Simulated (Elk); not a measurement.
Single-point calculation, with input and output: AlRu

System: AlRu (Pm-3m, 2 atoms in the cell).
Method: DFT, LDA (Perdew-Wang), all-electron APW+lo, Dirac cores, scalar-relativistic bands; ground state, no spin polarisation (Elk 11.2.3 (patched build)).

The structure derives from an entry of the Crystallography Open Database.

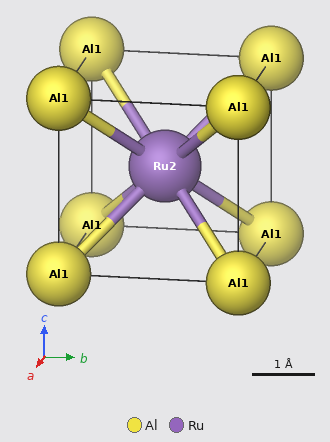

**Figure 1.** The structure (ball-and-stick view of the cell of the calculation, seen slightly off an axis; atoms are numbered from 1 in the order of the input). Near neighbours in the crystal (not all of them lie inside the picture): Al has 8 Ru at 2.59 Å; Ru has 8 Al at 2.59 Å.

### Input file (elk.in)
```
tasks
  0

xctype
  3

rgkmax
  7.5

gmaxvr
  14.0

lmaxapw
  9

lmaxo
  7

lmaxi
  2

nrmtscf
  1.5

lradstp
  4

nempty
  5

epspot
  1e-06

epsengy
  0.0001

maxscl
  150

swidth
  0.001

sppath
  './'

avec
  5.65330467443 0.00000000000 0.00000000000
  0.00000000000 5.65330467443 0.00000000000
  0.00000000000 0.00000000000 5.65330467443

atoms
  2
  'Al.in'
  1
  0.000000000000 0.000000000000 0.000000000000   0.000 0.000 0.000
  'Ru.in'
  1
  0.500000000000 0.500000000000 0.500000000000   0.000 0.000 0.000

ngridk
  10 10 10
```

Machine: 1 thread of Arm Neoverse V2, 24 GiB of memory available, shared host.

Command:
```bash
OMP_NUM_THREADS=1 elk
```

### Standard output
```
┌─────────────────────────────────┐
│ Elk code version 11.2.3 started │
└─────────────────────────────────┘

┌──────────────────┐
│ Current task : 0 │
└──────────────────┘

Warning(gndstate): core states of species 1 leak from the muffin-tin :   0.1059098285E-02

┌──────────────────┐
│ Elk code stopped │
└──────────────────┘
```

### INFO.OUT (set-up, first and last loops)
```
┌─────────────────────────┐
│ Elk code version 11.2.3 │
└─────────────────────────┘

All units are atomic (Hartree, Bohr, etc.)

┌─────────────────────────────────────────────────┐
│ Ground-state run starting from atomic densities │
└─────────────────────────────────────────────────┘

Lattice vectors :
   5.653304674       0.000000000       0.000000000
   0.000000000       5.653304674       0.000000000
   0.000000000       0.000000000       5.653304674

Reciprocal lattice vectors :
   1.111418130       0.000000000       0.000000000
   0.000000000       1.111418130       0.000000000
   0.000000000       0.000000000       1.111418130

Unit cell volume      :    180.6787906
Brillouin zone volume :    1.372879532

Muffin-tin inner radius fraction :   0.1000000000E-01

Nuclei treated as point charges

Species : 1 (Al)
 parameters loaded from : Al.in
 name : aluminium
 nuclear charge    :   -13.00000000
 electronic charge :    13.00000000
 atomic mass :    49184.33496
 muffin-tin radius :    2.060000000
 number of radial points in muffin-tin :    597
 inner part over the whole radius :   0.9175876429E-02
 number on inner part of muffin-tin    :    417
 approximate nuclear radius :   0.5839653600E-04
 number of mesh points to nuclear radius :    195
 atomic positions (lattice), magnetic fields (Cartesian) :
  1 :   0.00000000  0.00000000  0.00000000    0.00000000  0.00000000  0.00000000

Species : 2 (Ru)
 parameters loaded from : Ru.in
 name : ruthenium
 nuclear charge    :   -44.00000000
 electronic charge :    44.00000000
 atomic mass :    184239.3393
 muffin-tin radius :    2.440000000
 number of radial points in muffin-tin :    897
 inner part over the whole radius :   0.9461264079E-02
 number on inner part of muffin-tin    :    641
 approximate nuclear radius :   0.8462081736E-04
 number of mesh points to nuclear radius :    333
 atomic positions (lattice), magnetic fields (Cartesian) :
  1 :   0.50000000  0.50000000  0.50000000    0.00000000  0.00000000  0.00000000

Total number of atoms per unit cell :    2
Total muffin-tin volume :    97.46728376
 ratio of muffin-tin to unit cell volume :   0.5394506099

Spin treatment :
 spin-unpolarised

Number of Bravais lattice symmetries :   48
Number of crystal symmetries         :   48
Crystal has inversion symmetry
Real symmetric eigensolver will be used

k-point grid :     10    10    10
k-point offset :    0.000000000       0.000000000       0.000000000
k-point set is reduced with full crystal symmetry group
Total number of k-points :       56

Muffin-tin radius times maximum |G+k| :    7.500000000
 using average radius
Maximum |G+k| for APW functions       :    3.333333333
Maximum (1/2)|G+k|²                   :    5.555555556
Maximum |G| for potential and density :    14.00000000
Constant for pseudocharge density :    9
 order of it for each species :   16  16
 order of it for pair densities of each species (exact exchange by exxq0 0: 17) :    9  13
Radial integration step length :    4

G-vector grid sizes :     27    27    27
Number of G-vectors :     8385

Maximum angular momentum used for
 APW functions            :    9
 outer part of muffin-tin :    7
 inner part of muffin-tin :    2

Total nuclear charge    :   -57.00000000
Total core charge       :    32.00000000
Total valence charge    :    25.00000000
Total excess charge     :    0.000000000
Total electronic charge :    57.00000000

Effective Wigner radius, rₛ :   0.9112717420

Number of empty states         :     10
Total number of valence states :     23
Total number of core states    :     32

Third-order local-orbitals added for an l without core states : T
Total number of local-orbitals :     38

Exchange-correlation functional :      3     0     0
 Perdew-Wang/Ceperley-Alder, Phys. Rev. B 45, 13244 (1992)
 gradient requirement :    0
 local density approximation (LDA)

Smearing type :    3
 Fermi-Dirac
Smearing width :   0.1000000000E-02
Effective electronic temperature (K) :    315.7750248

Mixing type :    3
 Broyden mixing, J. Phys. A: Math. Gen. 17, L317 (1984)

Kohn-Sham potential initialised from atomic data

┌──────────────────────────────┐
│ Self-consistent loop started │
└──────────────────────────────┘

┌─────────────────┐
│ Loop number : 1 │
└─────────────────┘

Energies :
 Fermi                       :     0.28097405381954
 sum of occupied eigenvalues :     -2827.6554135397
 electron kinetic            :      4944.8449299457
 core electron kinetic       :      4756.2092792651
 Coulomb                     :     -9567.9024995799
 Coulomb potential           :     -7585.7131695457
 nuclear-nuclear             :     -609.37153927610
 electron-nuclear            :     -10347.606738506
 Hartree                     :      1389.0757782026
 Madelung                    :     -5775.0459148070
 xc potential                :     -186.78717393973
 exchange                    :     -141.62792405885
 correlation                 :     -5.1198128931938
 electron entropic           :    -0.12401468725273E-03
 total energy                :     -4769.8054306009

Charges :
 core                        :    32.00000000
 valence                     :    25.00000000
 interstitial                :    3.552116411
 muffin-tins (core leakage)
  species : 1 (Al)
   atom 1                    :    11.22817072     (  0.1119535762E-02)
  species : 2 (Ru)
   atom 1                    :    42.21971286     ( -0.9754597237E-06)
 total in muffin-tins        :    53.44788359
 total calculated charge     :    56.99852006
 total charge                :    57.00000000
 error                       :   0.1479937522E-02

[... loops left out ...]

┌──────────────────┐
│ Loop number : 14 │
└──────────────────┘

Energies :
 Fermi                       :     0.37619736309278
 sum of occupied eigenvalues :     -2824.3152242677
 electron kinetic            :      4951.0628087995
 core electron kinetic       :      4756.6838931426
 Coulomb                     :     -9573.3048326069
 Coulomb potential           :     -7580.3768122575
 nuclear-nuclear             :     -609.37153927610
 electron-nuclear            :     -10364.057198088
 Hartree                     :      1400.1239047571
 Madelung                    :     -5783.1164264781
 xc potential                :     -195.00122080974
 exchange                    :     -142.02833568106
 correlation                 :     -5.1321717298982
 electron entropic           :    -0.16646034547070E-03
 total energy                :     -4769.4026976787

Charges :
 core                        :    32.00000000
 valence                     :    25.00000000
 interstitial                :    3.241542016
 muffin-tins (core leakage)
  species : 1 (Al)
   atom 1                    :    11.10994811     (  0.1059098285E-02)
  species : 2 (Ru)
   atom 1                    :    42.64850987     ( -0.9852658280E-06)
 total in muffin-tins        :    53.75845798
 total calculated charge     :    56.99851253
 total charge                :    57.00000000
 error                       :   0.1487473026E-02

┌──────────────────────────────┐
│ Self-consistent loop stopped │
└──────────────────────────────┘

Warning : core states of species 1 leak from the muffin-tin :   0.1059098285E-02

Wrote STATE.OUT
```

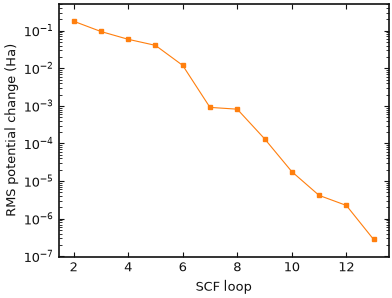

**Figure 2.** Convergence of the self-consistent field: RMS potential change against the SCF loop. The residual falls at every step.

### Summary

```json
{"quantity": "outcome", "value": "converged"}
{"quantity": "space group (tolerance 0.01 Å)", "value": "Pm-3m (221)"}
{"quantity": "total energy", "value": "−4769.402698 hartree"}
{"quantity": "Fermi energy", "value": "0.376197 hartree"}
{"quantity": "wall time", "value": "9.9 s"}
{"quantity": "peak memory", "value": "0.05 GiB"}
```

### Notes

The program warns: core states of species 1 leak from the muffin-tin.
